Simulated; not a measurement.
## Geometry relaxation of LiBr

The run: geometry relaxation of LiBr (2 atoms in the cell). Method and program: DFT PBE+D3(BJ), scalar-relativistic, plane waves, PAW, no spin polarisation.

The structure derives from an entry of the Crystallography Open Database. Figures and captions count atoms from 1; the log counts them from 0 in places.

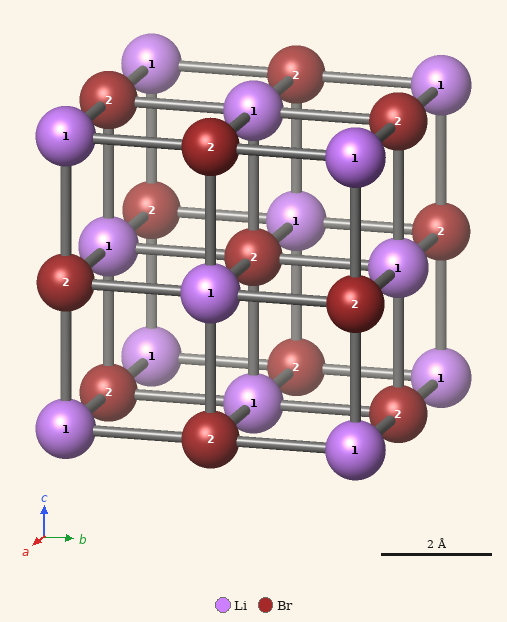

*The input geometry (ball-and-stick view of the cell 4 times as large as that of the calculation, set on its symmetry axes, seen slightly off an axis; atoms are numbered from 1 in the order of the input).*

Near neighbours in the crystal (not all of them lie inside the picture): Li has 6 Br at 2.76 Å; Br has 6 Li at 2.76 Å.

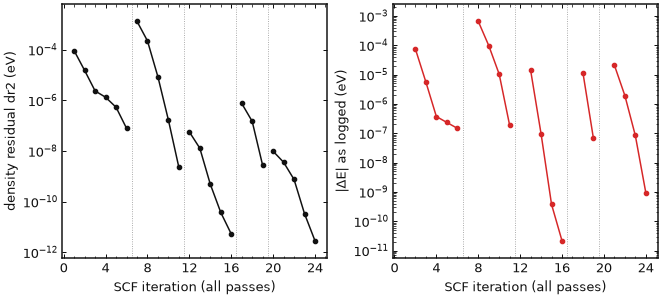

*Convergence of the self-consistent field: density residual dr2 and size of the energy change against the SCF iteration. The dotted lines part the SCF passes of the relaxation: geometry steps, rejected trials and re-solves on a re-selected basis.*

The 5 passes take 3 to 6 iterations each, 24 in all.

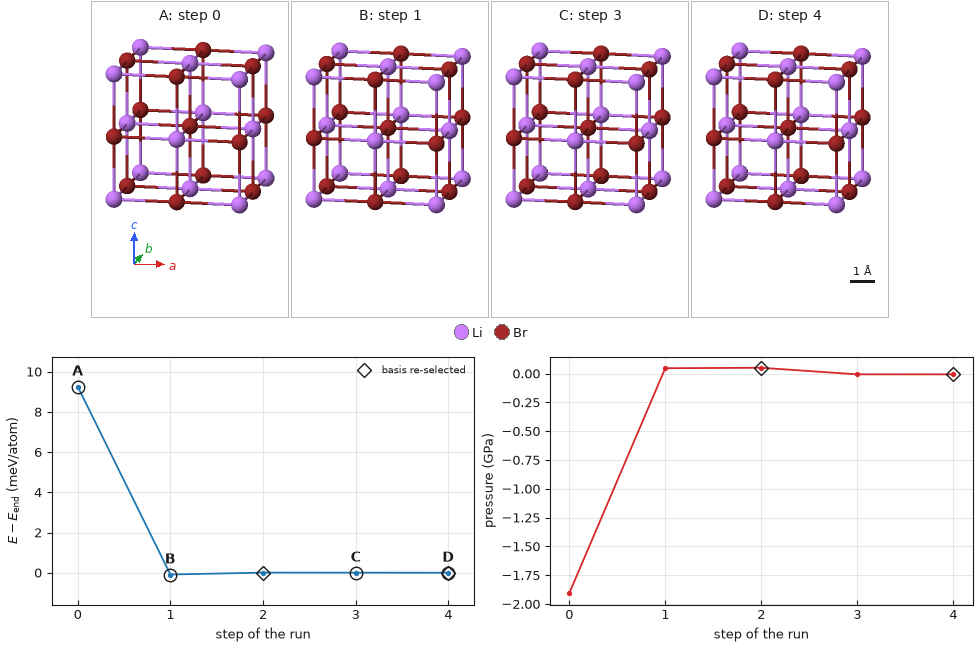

*Frames of the relaxation (ball-and-stick view of the cell 4 times as large as that of the calculation, set on its symmetry axes, seen slightly off an axis) above the curves, on which the letters mark them (the first geometry is step 0 here and step 1 in the log).*

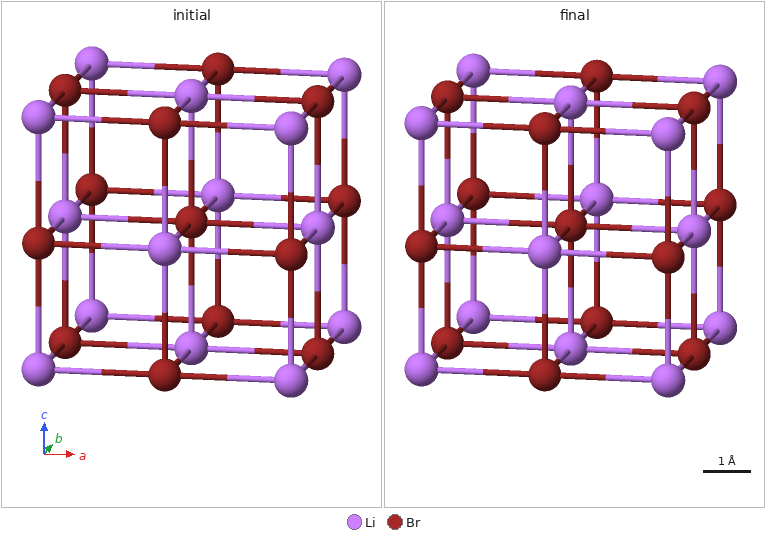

*Before (left) and after (right) the relaxation, at one scale (ball-and-stick view of the cell 4 times as large as that of the calculation, set on its symmetry axes, seen slightly off an axis).*

After 2 geometry steps the energy has fallen by 9.3 meV per atom. All forces vanish by symmetry, so only the cell relaxes. The pressure goes from −1.91 to −0.01 GPa. 1 further SCF at an unchanged geometry re-selected the plane-wave basis for the new cell. The atoms keep their places relative to the cell (all moves are under 0.005 Å). The drawn cell changes as follows: a = b = c 5.511 → 5.380 Å (−2.4 %); the volume changes by −7.0 %. Among the contacts that change: Li1–Br2 2.755 → 2.690 Å. The space group stays Fm-3m (No. 225). The energy change given includes the shifts at the re-selections in mid-walk, which come without any move. A last SCF at the same geometry on a re-selected plane-wave basis shifts the energy by next to nothing (0.0 meV per atom). (Atoms are counted from 1 in the order of the input.)

The input that produced these results follows, with the program's output.

### The input
```yaml
crystal:
  lattice:
    - [0.0, 2.7554039787, 2.7554039787]
    - [2.7554039787, 0.0, 2.7554039787]
    - [2.7554039787, 2.7554039787, 0.0]
  atoms:
    - { symbol: Li, position: [0.0, 0.0, 0.0] }
    - { symbol: Br, position: [0.5, 0.5, 0.5] }
basis:
  ecutwfc: 420
kpoints:
  mp_grid: { grid: [8, 8, 8] }
hamiltonian:
  xc: pbe
  dispersion: d3bj
scf:
  occupations: { method: gaussian, width: 0.02 }
output:
  forces: true
  stress: true
  eigenvalues: true
relax:
  adjacent_minimum: "off"
  f_tol: 0.005
  max_steps: 50
  cell: { stress_tol: 0.05 }
```

Run as:
```bash
dft run input.yaml --threads 1 --pin off --max-ram 2560MiB --backend cpu --events-out ev --progress --plain --runs-dir out
```

### Output
```
Engine: dft, aarch64-unknown-linux-gnu
Pseudopotentials: kind: paw
Pseudopotential: Li, paw, valence charge 3, recommended cutoff 420 eV (normal), Li.paw
Pseudopotential: Br, paw, valence charge 7, recommended cutoff 420 eV (normal), Br.paw
Functional definition: PBE
  parameter kappa = 0.804
  parameter beta = 0.06672455060314922
  exchange = pbe_x(kappa = kappa, mu = beta*pi^2/3)
  correlation = pbe_c(beta = beta)
Crystal: 2 atoms, lattice volume = 41.839 Å³
Basis set: ecut = 420 eV, 869 PW (Γ), exchange–correlation on 54×54×54 points (8 copies of the dense FFT grid, shifted against one another)
Bands: 9, of which v1, the nominal top of the filled ones, is band 5 counted from 1 (4 counted from 0)
Symmetry: 48 space group operations
Space group: Fm-3m (ITA 225), of the structure as read, at distance tolerance 3.5e-5 Å
k-points: 29 of 512
Non-local potential: Li, projectors of the file, l = 0: 3, l = 1: 2, l = 2: 1
Non-local potential: Br, projectors of the file, l = 0: 2, l = 1: 2, l = 2: 2
PAW form: soft (Blöchl's): semilocal exchange-correlation on the pseudo side does not see the compensation charge
PAW one-centre angular grid: Li, 110 points (default); XC on 64 Gauss nodes
PAW one-centre angular grid: Br, 110 points (default); XC on 64 Gauss nodes
Initial density: superposition of atomic densities (neutral atoms: chi_scale 0, normalization atom), corrected by the library's trained network
Initial wavefunctions: pseudopotential atomic-orbital guess
Functional: x = pbe(κ = 0.804, μ = 0.2195149727645171), c = pbe(β = 0.06672455060314922)
SCF iter   1: F=—  HF=-2991.436831 eV  |F-HF|=—  |Δ(HF+E_count)|=         —  Δρ=3.67e-4  dr2=9.14e-5  ethr=1.77e-3  ⟨swp⟩=7.3  Hψ=1983  notcnv=0
preconditioner: auto → none  [insulator: Δε(μ)=4.913 eV  Ē_g=12.897 eV  σ=0.020 eV  W_gap=1.00  n_scr=8 (ndim 8)  ℏωp=16.2 eV  f_vac=0.000  D(μ)=0.00/eV (n_scr^D=0)  ε∞_Penn≈2.6]
SCF iter   2: F=—  HF=-2991.436905 eV  |F-HF|=—  |Δ(HF+E_count)|=   7.39e-5  Δρ=1.56e-4  dr2=1.52e-5  ethr=9.14e-7  ⟨swp⟩=3.2  Hψ=753  notcnv=0
SCF iter   3: F=—  HF=-2991.436900 eV  |F-HF|=—  |Δ(HF+E_count)|=   5.54e-6  Δρ=6.73e-5  dr2=2.36e-6  ethr=1.52e-7  ⟨swp⟩=2.0  Hψ=377  notcnv=0
SCF iter   4: F=—  HF=-2991.436899 eV  |F-HF|=—  |Δ(HF+E_count)|=   3.70e-7  Δρ=4.32e-5  dr2=1.33e-6  ethr=2.36e-8  ⟨swp⟩=2.0  Hψ=377  notcnv=0
SCF iter   5: F=—  HF=-2991.436899 eV  |F-HF|=—  |Δ(HF+E_count)|=   2.33e-7  Δρ=2.78e-5  dr2=5.36e-7  ethr=1.33e-8  ⟨swp⟩=1.0  Hψ=261  notcnv=0
SCF iter   6: F=-2991.436899 eV  HF=-2991.436899 eV  |F-HF|=5.42e-8  |Δ(HF+E_count)|=   1.47e-7  Δρ=1.08e-5  dr2=7.91e-8  ethr=1.00e-9  ⟨swp⟩=3.0  Hψ=985  notcnv=0
SCF 1 converged in 6 iterations: F = -2991.436899 eV  dr2 = 7.91e-8
  greatest PAW one-centre occupation: 1.000 electrons in one spin orbital (limit 2), on the Li atom at site 0 (counted from 0), in its partial waves of l = 0
relax step   1: F+E_penalty+E_count = -2991.43689879 eV  Δ(F+E_penalty+E_count) = +0.000e0 eV  max|allowed force component| = 5.341e-30 eV/Å  Δτ_max = 0.0000 Å  P = -1.906 GPa  Ω = 41.839 Å³  (6 SCF iters, dr2 threshold 1.00e-7 eV, accepted)
Crystal: 2 atoms, lattice volume = 38.858 Å³
Basis set: ecut = 420 eV, 749 PW (Γ), exchange–correlation on 54×54×54 points (8 copies of the dense FFT grid, shifted against one another)
Initial density: handed on by an earlier stage of this run
Initial wavefunctions: those handed on with the density
iter 1 solved again at ethr=1.27e-5 eV; its pass at ethr=3.10e-3 eV (dr2=1.27e-3 eV) is discarded
SCF iter   1: F=—  HF=-2991.456340 eV  |F-HF|=—  |Δ(HF+E_count)|=         —  Δρ=1.46e-3  dr2=1.33e-3  ethr=1.27e-5  ⟨swp⟩=2.3  Hψ=2598  notcnv=0
preconditioner: auto → none  [insulator: Δε(μ)=5.222 eV  Ē_g=13.237 eV  σ=0.020 eV  W_gap=1.00  n_scr=8 (ndim 8)  ℏωp=16.8 eV  f_vac=0.000  D(μ)=0.00/eV (n_scr^D=0)  ε∞_Penn≈2.6]
SCF iter   2: F=—  HF=-2991.455684 eV  |F-HF|=—  |Δ(HF+E_count)|=   6.55e-4  Δρ=6.63e-4  dr2=2.24e-4  ethr=1.27e-5  ⟨swp⟩=2.9  Hψ=501  notcnv=0
SCF iter   3: F=—  HF=-2991.455587 eV  |F-HF|=—  |Δ(HF+E_count)|=   9.78e-5  Δρ=1.31e-4  dr2=8.49e-6  ethr=2.24e-6  ⟨swp⟩=2.9  Hψ=421  notcnv=0
SCF iter   4: F=—  HF=-2991.455597 eV  |F-HF|=—  |Δ(HF+E_count)|=   1.03e-5  Δρ=2.28e-5  dr2=1.67e-7  ethr=2.00e-9  ⟨swp⟩=5.6  Hψ=1652  notcnv=0
SCF iter   5: F=-2991.455597 eV  HF=-2991.455597 eV  |F-HF|=4.55e-9  |Δ(HF+E_count)|=   1.85e-7  Δρ=2.57e-6  dr2=2.25e-9  ethr=1.67e-9  ⟨swp⟩=2.7  Hψ=938  notcnv=0
SCF 2 converged in 5 iterations: F = -2991.455597 eV  dr2 = 2.25e-9
relax step   2: F+E_penalty+E_count = -2991.45559705 eV  Δ(F+E_penalty+E_count) = -1.870e-2 eV  max|allowed force component| = 3.681e-30 eV/Å  Δτ_max = 0.0000 Å  P = +0.047 GPa  Ω = 38.858 Å³  energy of the carried Pulay correction = +1.481e-4 eV  (5 SCF iters, dr2 threshold 2.00e-7 eV, accepted)
Initial wavefunctions: pseudopotential atomic-orbital guess (no wavefunctions were taken with the density)
iter 1 solved again at ethr=6.52e-6 eV; its pass at ethr=3.10e-3 eV (dr2=6.52e-4 eV) is discarded
SCF iter   1: F=—  HF=-2991.455394 eV  |F-HF|=—  |Δ(HF+E_count)|=         —  Δρ=3.17e-5  dr2=5.68e-8  ethr=6.52e-6  ⟨swp⟩=2.3  Hψ=2626  notcnv=0
eigensolver tolerance schedule: the retry pair's looser diagonalisation over-reported the residual by 11470.03 of it (diagonalisation noise at an unbounded share of the residual, at the tolerance the schedule requests for it); recorded, not acted on — ethr = c·dr2/N_el stays at c = 1.0e-1
preconditioner: auto → none  [insulator: Δε(μ)=5.255 eV  Ē_g=13.263 eV  σ=0.020 eV  W_gap=1.00  n_scr=8 (ndim 8)  ℏωp=16.8 eV  f_vac=0.000  D(μ)=0.00/eV (n_scr^D=0)  ε∞_Penn≈2.6]
SCF iter   2: F=—  HF=-2991.455408 eV  |F-HF|=—  |Δ(HF+E_count)|=   1.41e-5  Δρ=1.58e-5  dr2=1.29e-8  ethr=5.68e-10  ⟨swp⟩=3.9  Hψ=588  notcnv=0
SCF iter   3: F=—  HF=-2991.455408 eV  |F-HF|=—  |Δ(HF+E_count)|=   9.47e-8  Δρ=1.76e-6  dr2=4.88e-10  ethr=1.29e-10  ⟨swp⟩=2.0  Hψ=377  notcnv=0
SCF iter   4: F=—  HF=-2991.455408 eV  |F-HF|=—  |Δ(HF+E_count)|=  3.73e-10  Δρ=4.38e-7  dr2=3.74e-11  ethr=4.88e-12  ⟨swp⟩=2.1  Hψ=364  notcnv=0
SCF iter   5: F=-2991.455408 eV  HF=-2991.455408 eV  |F-HF|=5.91e-12  |Δ(HF+E_count)|=  2.14e-11  Δρ=2.17e-7  dr2=5.29e-12  ethr=1.00e-12  ⟨swp⟩=6.2  Hψ=1100  notcnv=0
SCF 3 converged in 5 iterations: F = -2991.455408 eV  dr2 = 5.29e-12
relax step   3: F+E_penalty+E_count = -2991.45540849 eV  Δ(F+E_penalty+E_count) = +1.886e-4 eV  max|allowed force component| = 3.285e-30 eV/Å  Δτ_max = 0.0000 Å  P = +0.050 GPa  Ω = 38.858 Å³  stress off target by 5.05e-2 GPa  SCF on the basis re-selected at this cell (its energy is not comparable with the rows above)  (5 SCF iters)
basis re-selected at this cell: Δ(F+E_penalty+E_count) = +1.886e-4 eV, ΔP = +0.004 GPa vs the last step (what re-selecting the basis moved, of the pressure what is left beyond the Pulay correction that the steps carried, after the strain that the cell walked since its last selection, with what the two solves' SCF thresholds leave and, on support functions, any second-order correction that the steps lacked; it is no measure of the basis error at this ecutwfc). This SCF's stress stands 5.05e-2 GPa from its target on what of the cell is left free (relax.cell.stress_tol is 5.00e-2 GPa) and its largest allowed force component is 3.28e-30 eV/Å (relax.f_tol is 5.00e-3 eV/Å): not within both, so this SCF does not close the relaxation
Crystal: 2 atoms, lattice volume = 38.929 Å³
iter 1 solved again at ethr=8.14e-9 eV; its pass at ethr=3.10e-3 eV (dr2=8.14e-7 eV) is discarded
SCF iter   1: F=—  HF=-2991.455403 eV  |F-HF|=—  |Δ(HF+E_count)|=         —  Δρ=3.54e-5  dr2=7.61e-7  ethr=8.14e-9  ⟨swp⟩=3.4  Hψ=2344  notcnv=0
preconditioner: auto → none  [insulator: Δε(μ)=5.246 eV  Ē_g=13.255 eV  σ=0.020 eV  W_gap=1.00  n_scr=8 (ndim 8)  ℏωp=16.8 eV  f_vac=0.000  D(μ)=0.00/eV (n_scr^D=0)  ε∞_Penn≈2.6]
SCF iter   2: F=—  HF=-2991.455415 eV  |F-HF|=—  |Δ(HF+E_count)|=   1.14e-5  Δρ=1.68e-5  dr2=1.49e-7  ethr=7.61e-9  ⟨swp⟩=2.0  Hψ=404  notcnv=0
SCF iter   3: F=-2991.455414 eV  HF=-2991.455415 eV  |F-HF|=6.98e-10  |Δ(HF+E_count)|=   6.62e-8  Δρ=2.55e-6  dr2=2.72e-9  ethr=6.37e-11  ⟨swp⟩=4.0  Hψ=1093  notcnv=0
SCF 4 converged in 3 iterations: F = -2991.455414 eV  dr2 = 2.72e-9
relax step   4: F+E_penalty+E_count = -2991.45541450 eV  Δ(F+E_penalty+E_count) = -6.011e-6 eV  max|allowed force component| = 1.812e-30 eV/Å  Δτ_max = 0.0000 Å  P = -0.006 GPa  Ω = 38.929 Å³  energy of the carried Pulay correction = -3.821e-6 eV  (3 SCF iters, dr2 threshold 6.37e-9 eV, accepted)
iter 1 solved again at ethr=1.23e-5 eV; its pass at ethr=3.10e-3 eV (dr2=1.23e-3 eV) is discarded
SCF iter   1: F=—  HF=-2991.455399 eV  |F-HF|=—  |Δ(HF+E_count)|=         —  Δρ=3.17e-5  dr2=9.76e-9  ethr=1.23e-5  ⟨swp⟩=2.4  Hψ=2604  notcnv=0
eigensolver tolerance schedule: the retry pair's looser diagonalisation over-reported the residual by 125677.41 of it (diagonalisation noise at an unbounded share of the residual, at the tolerance the schedule requests for it); recorded, not acted on — ethr = c·dr2/N_el stays at c = 1.0e-1
preconditioner: auto → none  [insulator: Δε(μ)=5.246 eV  Ē_g=13.254 eV  σ=0.020 eV  W_gap=1.00  n_scr=8 (ndim 8)  ℏωp=16.8 eV  f_vac=0.000  D(μ)=0.00/eV (n_scr^D=0)  ε∞_Penn≈2.6]
SCF iter   2: F=—  HF=-2991.455419 eV  |F-HF|=—  |Δ(HF+E_count)|=   2.10e-5  Δρ=1.60e-5  dr2=3.60e-9  ethr=9.76e-11  ⟨swp⟩=3.9  Hψ=633  notcnv=0
SCF iter   3: F=—  HF=-2991.455421 eV  |F-HF|=—  |Δ(HF+E_count)|=   1.93e-6  Δρ=3.39e-6  dr2=7.50e-10  ethr=3.60e-11  ⟨swp⟩=2.1  Hψ=359  notcnv=0
SCF iter   4: F=—  HF=-2991.455421 eV  |F-HF|=—  |Δ(HF+E_count)|=   8.38e-8  Δρ=4.81e-7  dr2=3.33e-11  ethr=7.50e-12  ⟨swp⟩=2.0  Hψ=362  notcnv=0
SCF iter   5: F=-2991.455422 eV  HF=-2991.455422 eV  |F-HF|=6.82e-12  |Δ(HF+E_count)|=  9.47e-10  Δρ=1.35e-7  dr2=2.83e-12  ethr=1.00e-12  ⟨swp⟩=6.2  Hψ=1115  notcnv=0
SCF 5 converged in 5 iterations: F = -2991.455422 eV  dr2 = 2.83e-12
relax step   5: F+E_penalty+E_count = -2991.45542150 eV  Δ(F+E_penalty+E_count) = -7.001e-6 eV  max|allowed force component| = 2.502e-30 eV/Å  Δτ_max = 0.0000 Å  P = -0.007 GPa  Ω = 38.929 Å³  stress off target by 6.69e-3 GPa  SCF on the basis re-selected at this cell (its energy is not comparable with the rows above)  (5 SCF iters)
basis re-selected at this cell: Δ(F+E_penalty+E_count) = -7.001e-6 eV, ΔP = -0.000 GPa vs the last step (what re-selecting the basis moved, of the pressure what is left beyond the Pulay correction that the steps carried, after the strain that the cell walked since its last selection, with what the two solves' SCF thresholds leave and, on support functions, any second-order correction that the steps lacked; it is no measure of the basis error at this ecutwfc). This SCF's stress stands 6.69e-3 GPa from its target on what of the cell is left free (relax.cell.stress_tol is 5.00e-2 GPa) and its largest allowed force component is 2.50e-30 eV/Å (relax.f_tol is 5.00e-3 eV/Å): within both
SCF converged after 5 iterations
Free energy (F): -2991.455422 eV
Harris-Foulkes:  -2991.455422 eV  (|F-HF|=6.82e-12)
Internal energy: -2991.455422 eV  (E = F + TS)
E sigma→0 (E₀):  -2991.455422 eV
Fermi energy:    5.269609 eV
--- Per-component energies (eV) ---
  E_band       = -97.108578
  E_kinetic    = 156.484543
  E_local      = -299.509121  (includes V_loc(G=0)·N_el)
  E_nonlocal   = 37.269816
  E_hartree    = 75.905195
  E_xc         = -276.324396
  E_vxc        = -118.820464  (∫ρ·V_xc dr)
  E_paw        = -2267.640978  (= ΣΔE_a)
  E_vpaw       = -24.343779  (= ΣTr[D̂ρ^β])
  E_aug_tail   = 0.000023  (compensation charges beyond the density's cutoff)
  E_ewald      = -417.125973
  E_disp       = -0.514530  (pairwise vdW)
  E_smearing   = -0.000000  (= −TS)
  E_closure    = -0.000000  (closes the sum)
  Σ components = -2991.455422   (vs F -2991.455422, Δ=0.00e0)
--- Forces (eV/Å), atoms counted from 1 ---
  atom   1  Li    -0.00000000     0.00000000     0.00000000
  atom   2  Br     0.00000000    -0.00000000     0.00000000
  max |Σ_I F_I| component: 5.02e-30 eV/Å
--- Stress (GPa, compression-positive) ---
       -0.006690      -0.000000      -0.000000
       -0.000000      -0.006690      -0.000000
       -0.000000      -0.000000      -0.006690
  P = ⅓ Tr σ = -0.0067 GPa (-0.067 kbar)
--- Band table (eV; the first three rows and the last of 29) ---
  k-point 0: bands = ["-41.6486", "-11.0255", "2.6467", "2.6467", "2.6467", "7.8924", "13.2091", "13.2091", "13.2091"]
  k-point 1: bands = ["-41.6483", "-10.9516", "2.0050", "2.5989", "2.5989", "8.4271", "12.4933", "13.0725", "13.0725"]
  k-point 2: bands = ["-41.6478", "-10.7633", "0.8068", "2.4907", "2.4907", "8.8058", "11.9138", "11.9138", "12.6731"]
  k-point 28: bands = ["-41.6466", "-10.2427", "0.2557", "0.2557", "1.3779", "10.8873", "11.3512", "12.2926", "12.2926"]
--- Relaxed structure (3 steps of the walk, 3 accepted, 2 SCFs on fresh bases) ---
  F+E_penalty+E_count = -2991.45542150 eV   max|allowed force component| = 2.502e-30 eV/Å   (the final SCF, on the basis selected at the relaxed cell)
  cell:  # Å, volume = 38.9292 Å³
    - [2.5475018292822813e-34, 2.6899767933168266, 2.6899767933168266]
    - [2.6899767933168266, -3.8215290246716928e-34, 2.6899767933168266]
    - [2.6899767933168266, 2.6899767933168266, 2.8022704309270617e-34]
  atoms:
    - { symbol: Li, position: [7.280881645355228e-36, -2.912352658154804e-36, -2.6211173923260817e-35] }
    - { symbol: Br, position: [0.5, 0.5, 0.5] }
```

### Trajectory as extended XYZ (Å, eV, eV/Å), 5 frames, from step=1 to step=5
```
2
Lattice="0.0000 2.7554 2.7554 2.7554 0.0000 2.7554 2.7554 2.7554 0.0000" Properties=species:S:1:pos:R:3:forces:R:3 step=1 energy=-2991.43690 pressure_GPa=-1.91
Li    0.0000    0.0000    0.0000    0.0000   0.0000   0.0000
Br    2.7554    2.7554    2.7554    0.0000   0.0000   0.0000
2
Lattice="0.0000 2.6883 2.6883 2.6883 0.0000 2.6883 2.6883 2.6883 0.0000" Properties=species:S:1:pos:R:3:forces:R:3 step=2 energy=-2991.45560 pressure_GPa=0.05
Li    0.0000    0.0000    0.0000    0.0000   0.0000   0.0000
Br    2.6883    2.6883    2.6883    0.0000   0.0000   0.0000
2
Lattice="0.0000 2.6883 2.6883 2.6883 0.0000 2.6883 2.6883 2.6883 0.0000" Properties=species:S:1:pos:R:3:forces:R:3 step=3 energy=-2991.45541 pressure_GPa=0.05
Li    0.0000    0.0000    0.0000    0.0000   0.0000   0.0000
Br    2.6883    2.6883    2.6883    0.0000   0.0000   0.0000
2
Lattice="0.0000 2.6900 2.6900 2.6900 0.0000 2.6900 2.6900 2.6900 0.0000" Properties=species:S:1:pos:R:3:forces:R:3 step=4 energy=-2991.45541 pressure_GPa=-0.01
Li    0.0000    0.0000    0.0000    0.0000   0.0000   0.0000
Br    2.6900    2.6900    2.6900    0.0000   0.0000   0.0000
2
Lattice="0.0000 2.6900 2.6900 2.6900 0.0000 2.6900 2.6900 2.6900 0.0000" Properties=species:S:1:pos:R:3:forces:R:3 step=5 energy=-2991.45542 pressure_GPa=-0.01
Li    0.0000    0.0000    0.0000    0.0000   0.0000   0.0000
Br    2.6900    2.6900    2.6900    0.0000   0.0000   0.0000
```

### Summary

```tsv
quantity	value
outcome	converged
space group (tolerance 0.01 Å)	Fm-3m (225)
electrons treated	10
free energy	−2991.4554 eV
Fermi energy	5.270 eV
gap on the k-point mesh	5.25 eV
pressure	−0.01 GPa
final volume	38.93 Å³
largest force (length of the vector) at the end	under 0.001 eV/Å
final cell	a = 3.804 Å, b = 3.804 Å, c = 3.804 Å, α = 60.00°, β = 60.00°, γ = 60.00°
hardware	1 thread of an Arm (aarch64) CPU, shared host
wall time	4.8 s
peak memory	0.28 GiB
```
